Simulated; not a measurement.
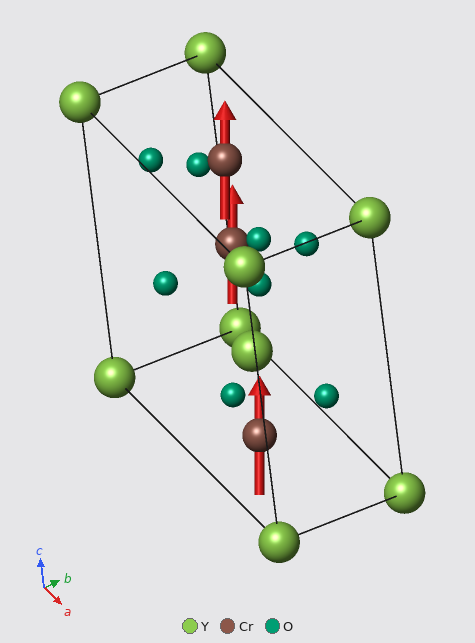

The crystal in a spheres-only representation, seen slightly off an axis. The simulation cell is drawn as a box. Arrows are the site magnetic moments above 0.25 μB (those induced on non-metal atoms are left out); longer means larger, and red and blue are up and down (without spin-orbit coupling the axis itself is arbitrary).

This is the state reached for YCrO4. All computed values are from DFT PBE, scalar-relativistic, plane waves, PAW. Settings: plane-wave cutoff 420 eV, an 8×8×8 grid in reciprocal space, Gaussian smearing of 0.1 eV, collinear spins.

What order do the moments form, and how large are they?

Ferromagnetic (within this cell). Site moments: 2 Cr +0.7 μB. The net spin moment of the whole cell is 2.0 μB, including what lies between the atoms and on sites without an arrow.

Provenance: a structure as deposited in the Crystallography Open Database. It was relaxed with DFT PBE, scalar-relativistic, plane waves, PAW.

The PBE cell relaxation behind this (12 atoms in its input) took 7.6 min (wall time) on one thread of Arm Neoverse V2, with a peak memory of 1 GiB. The host was shared, so the time is rough. The program was a development build.
